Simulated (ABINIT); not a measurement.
**Phonon calculation of SiTe2 (part 1 of 2)**

- system: SiTe2 (P-3m1, 3 atoms in the cell)
- method: Kohn-Sham DFT of a periodic cell, LDA, PseudoDojo NC SR LDA v0.4.1 standard, no spin polarisation (ABINIT 10.8.3)

The structure derives from a Materials Project entry.

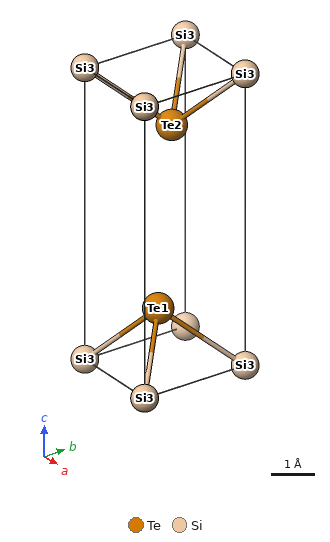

*The input geometry (ball-and-stick view of the cell of the calculation, seen slightly off an axis; atoms are numbered from 1 in the order of the input). An atom can appear more than once, as a periodic image.*

**Input**
```
# Datasets
ndtset 2

# Pseudopotentials
pp_dirpath "./"
pseudos "Te.upf, Si.upf"

# Structure
acell 3.8004703723 3.8004703722 7.0790864 Angstrom
rprim
     1.0000000000     0.0000000000     0.0000000000
    -0.5000000000     0.8660254038     0.0000000000
     0.0000000000     0.0000000000     1.0000000000
ntypat 2
znucl 52 14
natom 3
typat 1 1 2
xred
            2/3            1/3   0.2265916000
            1/3            2/3   0.7734084000
            0.0            0.0            0.0

# Plane-wave basis
ecut 952.398519 eV

# k points
ngkpt 6 6 4
nshiftk 1
shiftk 0.0 0.0 0.5

# Exchange and correlation
ixc 7

# Bands and occupations
nband 26
occopt 3
tsmear 0.00183747

# SCF cycle
nstep 80

# Output
prteig 0
prtebands 0
prtwf 0
prtden 0
prtpot 0

# Dataset 1: ground state
kptopt1 1
tolvrs1 1.0e-15
prtwf1 1
tolwfr1 1.0e-14
nbdbuf1 4
nline1 6

# Dataset 2: response at q = 0 to atomic displacements
rfphon2 1
rfatpol2 1 3
rfdir2 1 1 1
getwfk2 1
kptopt2 2
nqpt2 1
qpt2 0.0 0.0 0.0
tolvrs2 1.0e-9
```

**File mrgddb.in**
```
merged_DDB
SiTe2
2
runo_DS1_DDB
runo_DS2_DDB
```

**File anaddb.abi**
```
ddb_filepath "merged_DDB"
output_file "anaddb.abo"
outdata_prefix "ana"
asr 1
chneut 0
dipdip 0
dieflag 0
enunit 0
eivec 1
nph1l 1
qph1l 0.0 0.0 0.0 1.0
```

Launch command:
```bash
mpirun --bind-to none -np 4 abinit run.abi > log 2>&1
mrgddb < mrgddb.in > mrgddb.log 2>&1
anaddb anaddb.abi > anaddb.log 2>&1
```

**Log**
```
.Version 10.8.3 of ABINIT
 DATASET    1 : space group P-3 m 1 (#164); Bravais hP (primitive hexag.)
================================================================================
 Values of the parameters that define the memory need for DATASET  1.
     intxc =       0    ionmov =       0      iscf =       7    lmnmax =       6
     lnmax =       6     mgfft =      72  mpssoang =       3    mqgrid =    3563
     natom =       3  nloc_mem =       1    nspden =       1   nspinor =       1
    nsppol =       1      nsym =      12    n1xccc =    2501    ntypat =       2
    occopt =       3   xclevel =       1
       mpw =        5958          nfft =      115200          nkpt =          20
================================================================================
================================================================================

 DATASET    2 : space group P-3 m 1 (#164); Bravais hP (primitive hexag.)
================================================================================
 Values of the parameters that define the memory need for DATASET  2 (RF).
     intxc =       0      iscf =       7    lmnmax =       6     lnmax =       6
     mgfft =      72  mpssoang =       3    mqgrid =    3563     natom =       3
  nloc_mem =       1    nspden =       1   nspinor =       1    nsppol =       1
      nsym =      12    n1xccc =    2501    ntypat =       2    occopt =       3
   xclevel =       1
      nfft =      115200          nkpt =          72
================================================================================
================================================================================

--------------------------------------------------------------------------------
------------- Echo of variables that govern the present computation ------------
--------------------------------------------------------------------------------
 -outvars: echo values of preprocessed input variables --------
            acell      7.1818481533E+00  7.1818481531E+00  1.3377534518E+01 Bohr
              amu      1.27600000E+02  2.80855000E+01
             ecut      3.50000000E+01 Hartree
           getwfk1          0
           getwfk2          1
              ixc           7
           jdtset        1    2
                       outvar_i_n : Printing only first  50 k-points.
           kptopt1          1
           kptopt2          2
         kptrlatt        6    0    0      0    6    0      0    0    4
          kptrlen      4.30910889E+01
            natom           3
            nband1         26
            nband2         26
           nbdbuf1          4
           nbdbuf2          2
           ndtset           2
            ngfft          40      40      72
             nkpt1         20
             nkpt2         72
            nline1          6
            nline2          4
             nqpt1          0
             nqpt2          1
            nstep          80
             nsym          12
           ntypat           2
                       prtocc : prtvol=0, do not print more k-points.
           occopt           3
        optdriver1          0
        optdriver2          1
           prtden           0
        prtebands           0
           prteig           0
            prtwf1          1
            prtwf2          0
           rfphon1          0
           rfphon2          1
            rprim      1.0000000000E+00  0.0000000000E+00  0.0000000000E+00
                      -5.0000000000E-01  8.6602540380E-01  0.0000000000E+00
                       0.0000000000E+00  0.0000000000E+00  1.0000000000E+00
           shiftk      0.00000000E+00  0.00000000E+00  5.00000000E-01
          spgroup         164
           tolvrs1     1.00000000E-15
           tolvrs2     1.00000000E-09
           tolwfr1     1.00000000E-14
           tolwfr2     0.00000000E+00
           tsmear      1.83747000E-03 Hartree
            typat      1  1  2
                       outvars : Printing only first  50 k-points.
           xangst      1.9002351862E+00  1.0971012962E+00  1.6040615139E+00
                       3.3333380995E-11  2.1942025925E+00  5.4750248861E+00
                       0.0000000000E+00  0.0000000000E+00  0.0000000000E+00
            xcart      3.5909240767E+00  2.0732209823E+00  3.0312369504E+00
                       6.2990960932E-11  4.1464419645E+00  1.0346297567E+01
                       0.0000000000E+00  0.0000000000E+00  0.0000000000E+00
             xred      6.6666666667E-01  3.3333333333E-01  2.2659160000E-01
                       3.3333333333E-01  6.6666666667E-01  7.7340840000E-01
                       0.0000000000E+00  0.0000000000E+00  0.0000000000E+00
            znucl       52.00000   14.00000

================================================================================

 chkinp: Checking input parameters for consistency, jdtset=   1.

 chkinp: Checking input parameters for consistency, jdtset=   2.

================================================================================
== DATASET  1 ==================================================================

--- !DatasetInfo
iteration_state: {dtset: 1, }
dimensions: {natom: 3, nkpt: 20, mband: 26, nsppol: 1, nspinor: 1, nspden: 1, mpw: 5958, }
cutoff_energies: {ecut:  35.0, pawecutdg:  -1.0, }
electrons: {nelect:   3.60000000E+01, charge:   0.00000000E+00, occopt:   3.00000000E+00, tsmear:   1.83747000E-03, }
meta: {optdriver: 0, ionmov: 0, optcell: 0, iscf: 7, paral_kgb: 0, }
...

 Exchange-correlation functional for the present dataset will be:
  LDA: Perdew-Wang 92 LSD fit to Ceperley-Alder data - ixc=7
  J.P.Perdew and Y.Wang, PRB 45, 13244 (1992)

 Real(R)+Recip(G) space primitive vectors, cartesian coordinates (Bohr,Bohr^-1):
 R(1)=  7.1818482  0.0000000  0.0000000  G(1)=  0.1392399  0.0803902  0.0000000
 R(2)= -3.5909241  6.2196629  0.0000000  G(2)=  0.0000000  0.1607804  0.0000000
 R(3)=  0.0000000  0.0000000 13.3775345  G(3)=  0.0000000  0.0000000  0.0747522
 Unit cell volume ucvol=  5.9755674E+02 bohr^3
 Angles (23,13,12)=  9.00000000E+01  9.00000000E+01  1.20000000E+02 degrees

 getcut: wavevector=  0.0000  0.0000  0.0000  ngfft=  40  40  72
         ecut(hartree)=     35.000   => boxcut(ratio)=   2.02096

--- Pseudopotential description ------------------------------------------------
- pspini: atom type   1  psp file is ./Te.upf
  52.00000  16.00000  180309                  znucl, zion, pspdat
12 -1012 2 -1 1278                            pspcod,pspxc,lmax,lloc,mmax
     nproj     2     2     2

- pspini: atom type   2  psp file is ./Si.upf
  14.00000   4.00000  180309                  znucl, zion, pspdat
12 -1012 2 -1 1510                            pspcod,pspxc,lmax,lloc,mmax
     nproj     2     2     2

   2.84329552E+03                                ecore*ucvol(ha*bohr**3)
--------------------------------------------------------------------------------

================================================================================

--- !BeginCycle
iteration_state: {dtset: 1, }
solver: {iscf: 7, nstep: 80, nline: 6, wfoptalg: 0, }
tolerances: {tolwfr: 1.00E-14, tolvrs: 1.00E-15, }
...

     iter   Etot(hartree)      deltaE(h)  residm     vres2
 ETOT  1  -213.48256003745    -2.135E+02 1.975E-02 1.228E+02
 ETOT  2  -213.52050577492    -3.795E-02 9.697E-08 2.936E+00
 ETOT  3  -213.52075075583    -2.450E-04 6.866E-06 2.779E+00
 ETOT  4  -213.52085206308    -1.013E-04 1.236E-06 1.119E-01
 ETOT  5  -213.52085535442    -3.291E-06 7.707E-08 6.359E-03
 ETOT  6  -213.52085556617    -2.117E-07 6.205E-09 1.260E-04
 ETOT  7  -213.52085557913    -1.296E-08 2.150E-10 8.764E-06
 ETOT  8  -213.52085558008    -9.518E-10 1.677E-11 2.189E-07
 ETOT  9  -213.52085558011    -2.436E-11 3.519E-13 1.359E-08
 ETOT 10  -213.52085558010     5.514E-12 2.251E-14 7.240E-10
 ETOT 11  -213.52085558011    -6.139E-12 9.397E-15 3.189E-11
 ETOT 12  -213.52085558010     5.599E-12 9.995E-15 2.024E-12
 ETOT 13  -213.52085558010    -2.274E-12 9.931E-15 3.318E-14
 ETOT 14  -213.52085558010    -1.052E-12 9.987E-15 5.349E-15
 ETOT 15  -213.52085558011    -2.075E-12 9.992E-15 1.201E-16

 At SCF step   15  max residual=  9.99E-15 < tolwfr=  1.00E-14 AND vres2   =  1.20E-16 < tolvrs=  1.00E-15 =>converged.

 Cartesian components of stress tensor (hartree/bohr^3)
  sigma(1 1)=  1.06436556E-04  sigma(3 2)=  0.00000000E+00
  sigma(2 2)=  1.06436557E-04  sigma(3 1)=  0.00000000E+00
  sigma(3 3)=  5.27893458E-05  sigma(2 1)= -1.22582772E-13

--- !ResultsGS
iteration_state: {dtset: 1, }
comment   : Summary of ground state results
lattice_vectors:
- [  7.1818482,   0.0000000,   0.0000000, ]
- [ -3.5909241,   6.2196629,   0.0000000, ]
- [  0.0000000,   0.0000000,  13.3775345, ]
lattice_lengths: [   7.18185,    7.18185,   13.37753, ]
lattice_angles: [ 90.000,  90.000, 120.000, ] # degrees, (23, 13, 12)
lattice_volume:   5.9755674E+02
convergence: {deltae: -2.075E-12, res2:  1.201E-16, residm:  9.992E-15, diffor: null, }
etotal    :  -2.13520856E+02
entropy   :   0.00000000E+00
fermie    :   1.52093969E-01
cartesian_stress_tensor: # hartree/bohr^3
- [  1.06436556E-04,  -1.22582772E-13,   0.00000000E+00, ]
- [ -1.22582772E-13,   1.06436557E-04,   0.00000000E+00, ]
- [  0.00000000E+00,   0.00000000E+00,   5.27893458E-05, ]
pressure_GPa:  -2.6054E+00
xred      :
- [  6.6667E-01,   3.3333E-01,   2.2659E-01, Te]
- [  3.3333E-01,   6.6667E-01,   7.7341E-01, Te]
- [  0.0000E+00,   0.0000E+00,   0.0000E+00, Si]
cartesian_forces: # hartree/bohr
- [  9.21687477E-29,  -7.84675875E-29,  -2.05968377E-04, ]
- [ -1.79650949E-28,   3.59868591E-28,   2.05968377E-04, ]
- [  8.74822012E-29,  -2.81401004E-28,  -0.00000000E+00, ]
force_length_stats: {min:   2.94685698E-28, max:   2.05968377E-04, mean:   1.37312251E-04, }
...

 Integrated electronic density in atomic spheres:
 ------------------------------------------------
 Atom  Sphere_radius  Integrated_density
    1        2.00000         11.95962143
    2        2.00000         11.95962143
    3        2.00000          1.62580551
================================================================================

 ----iterations are completed or convergence reached----

 Mean square residual over all n,k,spin=   56.962E-16; max=  99.917E-16
 reduced coordinates (array xred) for    3 atoms
       0.666666666667      0.333333333333      0.226591600000
       0.333333333333      0.666666666667      0.773408400000
       0.000000000000      0.000000000000      0.000000000000
 rms dE/dt=  1.2989E-03; max dE/dt=  2.7553E-03; dE/dt below (all hartree)
    1      -0.000000000000     -0.000000000000      0.002755349068
    2       0.000000000000     -0.000000000000     -0.002755349068
    3       0.000000000000      0.000000000000      0.000000000000

 cartesian coordinates (angstrom) at end:
    1      1.90023518616667     1.09710129623815     1.60406151391424
    2      0.00000000003333     2.19420259247629     5.47502488608576
    3      0.00000000000000     0.00000000000000     0.00000000000000

 cartesian forces (hartree/bohr) at end:
    1      0.00000000000000    -0.00000000000000    -0.00020596837661
    2     -0.00000000000000     0.00000000000000     0.00020596837661
    3      0.00000000000000    -0.00000000000000    -0.00000000000000
 frms,max,avg= 9.7094424E-05 2.0596838E-04   0.000E+00  0.000E+00  0.000E+00 h/b

 cartesian forces (eV/Angstrom) at end:
    1      0.00000000000000    -0.00000000000000    -0.01059131976746
    2     -0.00000000000000     0.00000000000000     0.01059131976746
    3      0.00000000000000    -0.00000000000000    -0.00000000000000
 frms,max,avg= 4.9927960E-03 1.0591320E-02   0.000E+00  0.000E+00  0.000E+00 e/A
 length scales=  7.181848153274  7.181848153085 13.377534517638 bohr
              =  3.800470372300  3.800470372200  7.079086400000 angstroms
 Fermi (or HOMO) energy (hartree) =   0.15209   Average Vxc (hartree)=  -0.35758
 Eigenvalues (hartree) for nkpt=  20  k points:
 kpt#   1, nband= 26, wtk=  0.01389, kpt=  0.0000  0.0000  0.1250 (reduced coord)
  -1.19264   -1.19264   -1.19263   -1.19263   -1.19088   -1.19088   -1.19078   -1.19078
  -1.19038   -1.19032   -0.34371   -0.27423   -0.08080    0.10514    0.12748    0.12748
   0.14747    0.14747    0.18745    0.26104    0.27115    0.27115    0.33860    0.39836
   0.39836    0.44069
      occupation numbers for kpt#   1
   2.00000    2.00000    2.00000    2.00000    2.00000    2.00000    2.00000    2.00000
   2.00000    2.00000    2.00000    2.00000    2.00000    2.00000    2.00000    2.00000
   1.85055    1.85055    0.00000    0.00000    0.00000    0.00000    0.00000    0.00000
   0.00000    0.00000
 prteigrs : prtvol=0 or 1, do not print more k-points.
```
